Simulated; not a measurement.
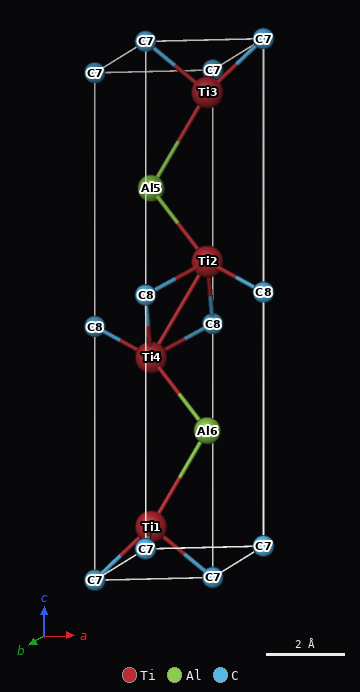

Reference structure: crystalline Ti$_{2}$AlC (set up in P6_3/mmc). Style: ball-and-stick. Shown: the cell of the calculation, from a free direction.

Computed with an electronic-structure code, DFT PBEsol, scalar-relativistic, plane waves, PAW. Set-up: plane-wave cutoff 420 eV; k-point mesh 12 × 12 × 4; occupations gaussian; smearing width 0.1 eV; no spin polarisation.

Now this is done to it. Uniaxial strain along a, +3.0 %, is applied. The b and c axes and the atoms are relaxed.

Predict the response.

Answer. The energy rises by 10.9 meV per atom. The pressure goes from 0.0 to −2.7 GPa. The principal stresses (compression positive) are −8.3 GPa along a and 0.1 GPa across it. Cell: a 3.038 → 3.129 Å (+3.0 %), b 3.038 → 3.051 Å (+0.4 %), c 13.637 → 13.560 Å (−0.6 %), γ 120.0° → 120.9°. Volume +1.9 %. The largest moves relative to the cell, 0.035 Å, are those of Al5 and Al6. Al6 goes along [1 2 0]. Largest moves by element: Al 0.035 Å, Ti 0.006 Å. C stays in place. Some distances before and after: Al–Al 3.038 → 3.047 to 3.129 Å, Ti–Ti 2.870 → 2.843 to 2.882 Å, C–Ti 2.089 → 2.081 to 2.115 Å, Al–Ti 2.871 → 2.877 Å. The space group (tolerance 0.01 Å) goes from P6_3/mmc (No. 194) to Cmcm (No. 63).

Drawn alike, the variant:

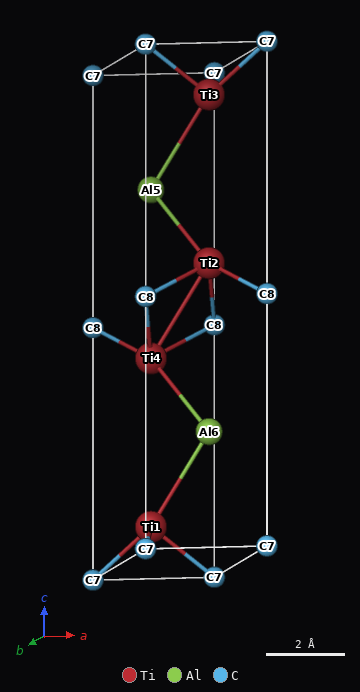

Wall-clock times with 8 atoms in the input, where recorded: PBEsol single point, 3.4 s on 2 threads of Intel Xeon 6975P-C (Granite Rapids); PBEsol cell relaxation, 4.7 min on 2 threads of Intel Xeon at 2.5 GHz (Skylake/Cascade Lake). Each time covers all that its run computed. The hosts were shared, so the times are rough. The program was a development build.
